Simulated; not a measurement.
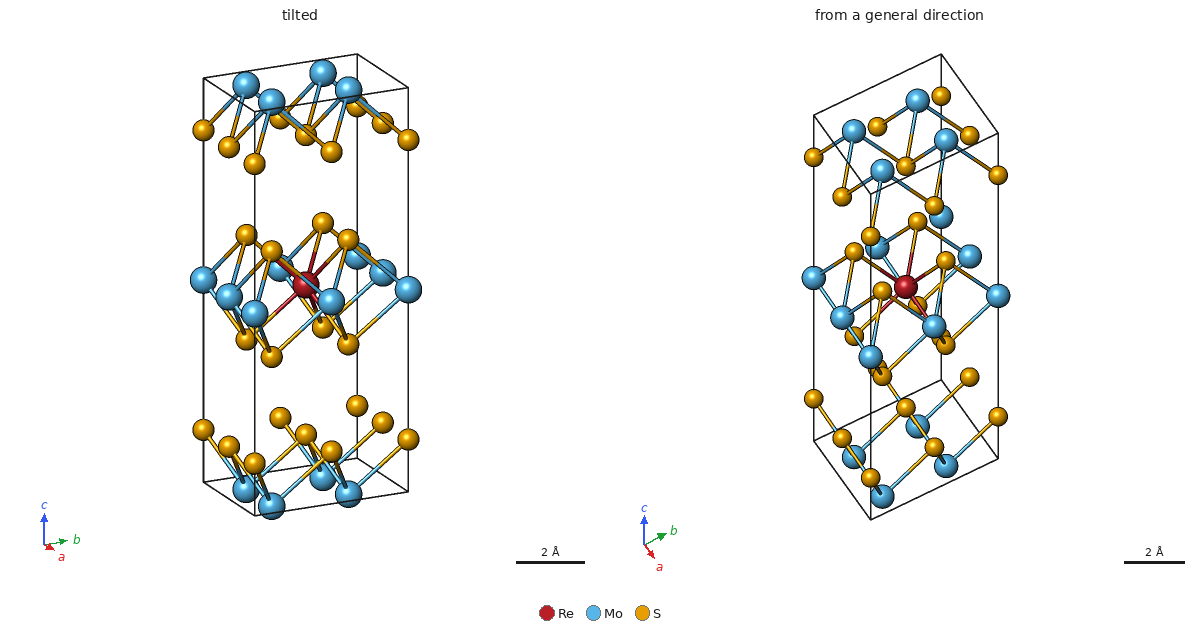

Ball-and-stick drawing of the structure, looking slightly off an axis and from a general direction. The supercell is drawn as a box. The host is MoS₂, in a cell of 24 sites, and the cell carries a charge of +1.

Describe the defect.

Answer. Rhenium on a molybdenum site (a substitutional impurity). It is bonded to six S in a trigonal prismatic arrangement at about 2.4 Å. Some metal-metal contacts may not be counted.

Method used: unnamed code, DFT PBE+D3(BJ), scalar-relativistic, plane waves, PAW. It ran with E_cut = 420 eV, k-grid 3×3×2, Gaussian smearing of 0.01 eV, collinear spins.

Is a magnetic moment found?

Answer. No net moment in this solution.

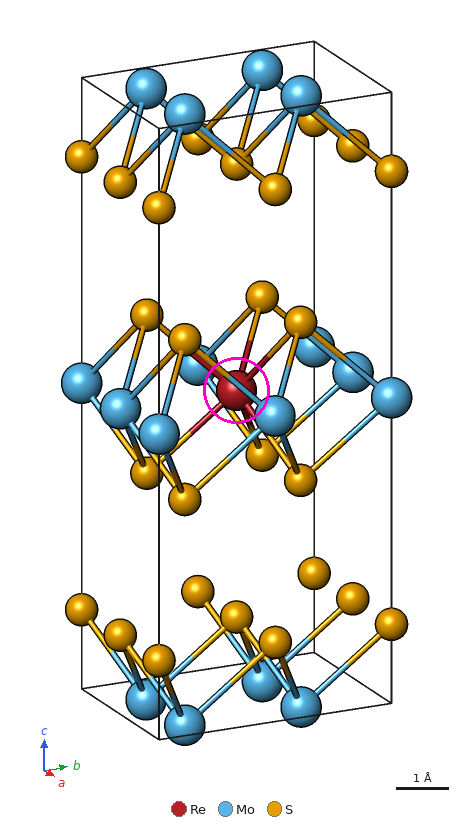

The same cell with a ring at the defect's site.

The atoms were relaxed in the host's cell with the program, DFT PBE+D3(BJ), scalar-relativistic, plane waves, PAW.

The PBE+D3(BJ) relaxation behind this (24 atoms in its input) took 31 s of wall time on 4 threads of AMD EPYC 7B13 (Zen 3), with a peak memory of 1.4 GiB. The machine was shared, and the program was a development build.
